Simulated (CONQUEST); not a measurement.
**Energy of TaS2 along an even scaling of the cell**

System: TaS2 (P6₃/mmc, 12 atoms in the cell).
Method: Kohn-Sham DFT of a periodic cell, PBE, PseudoDojo NC PBE, no spin polarisation (CONQUEST 1.3).

The 7 runs differ only in the geometry, by an even scaling of the cell at fixed fractional positions. The structure derives from a Materials Project entry.

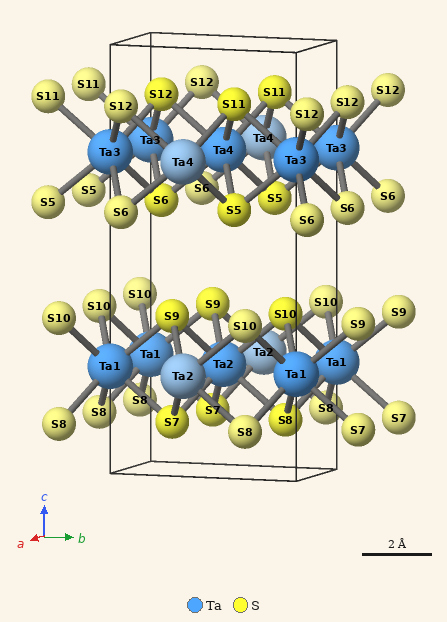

Figure 1. The structure of run 4 (ball-and-stick view of the cell of the calculation, seen slightly off an axis; neighbours outside the cell are drawn fainter; atoms are numbered from 1 in the order of the input).

**Input of run 4**
```
IO.Title TaS2
IO.Coordinates coords.dat
IO.FractionalAtomicCoords T
IO.Iprint 2
IO.Iprint_init 1
General.NumberOfSpecies 2
General.PseudopotentialType hamann
AtomMove.TypeOfRun static
AtomMove.FullStress T
Grid.PointsAlongX 32
Grid.PointsAlongY 60
Grid.PointsAlongZ 120
DM.SolutionMethod diagon
Diag.MPMesh T
Diag.GammaCentred T
Diag.MPMeshX 8
Diag.MPMeshY 5
Diag.MPMeshZ 3
Diag.kT 0.00183747
minE.SCTolerance 1e-6
SC.MaxIters 100
IO.AtomChargeOutput T
SC.KerkerPreCondition T
SC.KerkerFactor 0.3
SC.LinearMixingFactor 0.3
%block ChemicalSpeciesLabel
1 180.950 Ta
2 32.070 S
%endblock
```

Command:
```bash
Conquest
```

Lattice vectors (Å) and fractional positions of run 4:
```
   3.338520    0.000000    0.000000
   0.000000    5.782487    0.000000
   0.000000    0.000000   12.551073
Ta  0.000000  0.000000  0.250000
Ta  0.500000  0.500000  0.250000
Ta  0.000000  0.000000  0.750000
Ta  0.500000  0.500000  0.750000
S   0.000000  0.666667  0.626533
S   0.500000  0.166667  0.626533
S   0.000000  0.333333  0.126533
S   0.500000  0.833333  0.126533
S   0.000000  0.333333  0.373467
S   0.500000  0.833333  0.373467
S   0.000000  0.666667  0.873467
S   0.500000  0.166667  0.873467
```

Run 6 has the same physical settings and fractional positions; its lattice vectors (Å) are:
```
   3.382453    0.000000    0.000000
   0.000000    5.858581    0.000000
   0.000000    0.000000   12.716238
```

**Results, with one run withheld**

```csv
run,volume per atom (Å³),"free energy per atom, from the lowest run given (meV)",pressure (GPa)
1,18.980,66.60,13.15
2,19.384,38.08,9.69
3,19.788,17.88,6.41
4,20.191,5.42,3.50
5,20.595,0.00,0.85
6,20.999,?,?
7,21.403,6.78,−3.53
```

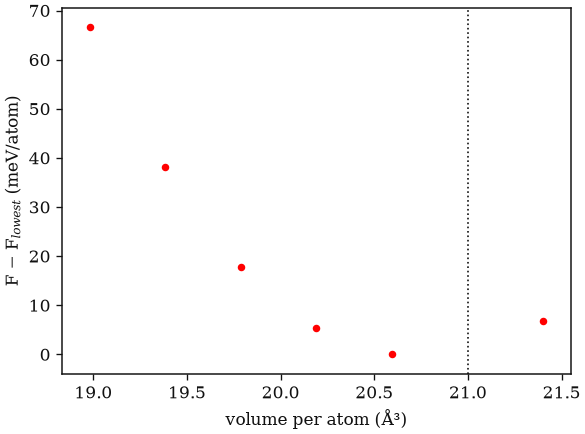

Figure 2. Free energy per atom of the runs given; the dotted line marks run 6.

Fit the runs given and predict run 6.

A cubic polynomial in V^(−2/3) (the Birch–Murnaghan form), fitted to the 6 runs given, misses them by at most 0.07 meV per atom. With x = V^(−2/3) − 0.13558 Å⁻², it reads F = 9.5574 + 6402 x + 1.0211e+06 x² + 1.4779e+06 x³ (meV per atom). At run 6 it gives 0.57 meV per atom, and the run itself gives 0.69. The slope of the fit gives a pressure −dF/dV of −1.40 GPa there, and the run prints −1.35 GPa. The two needn't agree exactly: the fit is approximate, and the printed stress is taken on a finite basis. The fit has its minimum at 20.752 Å³ per atom, where V d²F/dV² gives 121 GPa. Cell shape and fractional positions are held, so this is the stiffness under even scaling; the relaxed bulk modulus wasn't computed and can be far lower in a crystal of layers, chains or molecules like this one.

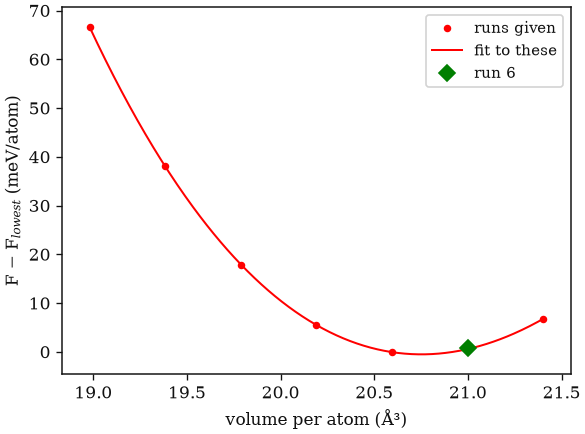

Figure 3. The fit and the withheld run.

**Some lines of the output (run 6)**
```
[...]
          DFT Total Energy                 :      -348.987187546108771 Ha
          Free Energy (E-TS)               :      -348.989827720011647 Ha
          DFT Total Energy                 :      -348.987191481566526 Ha
          Free Energy (E-TS)               :      -348.989826741873173 Ha
          DFT Total Energy                 :      -348.987192091958377 Ha
          Free Energy (E-TS)               :      -348.989826908962357 Ha
          DFT Total Energy                 :      -348.987192262172357 Ha
          Free Energy (E-TS)               :      -348.989827015388471 Ha
          DFT Total Energy                 :      -348.987192336516557 Ha
          Free Energy (E-TS)               :      -348.989827480120766 Ha
          DFT Total Energy                 :      -348.987192887785909 Ha
      | Free Energy as E-TS      =      -348.989827480120766 Ha
      |* DFT total energy        =      -348.987192887785909 Ha
    force: Average pressure:     -1.34838741 GPa
```

Notes: Points of doubt noted for this run: small atomic basis. Spin–orbit coupling is left out, which matters for Ta. With a small basis of atomic orbitals these values can differ much from converged plane-wave results.

Timing: 7 timed runs behind this (PBE equation of state) took 83 s to 1.9 min of wall time each (median 91 s), on one thread of Intel Xeon Platinum 8559C (Emerald Rapids). The hosts were shared with other jobs.
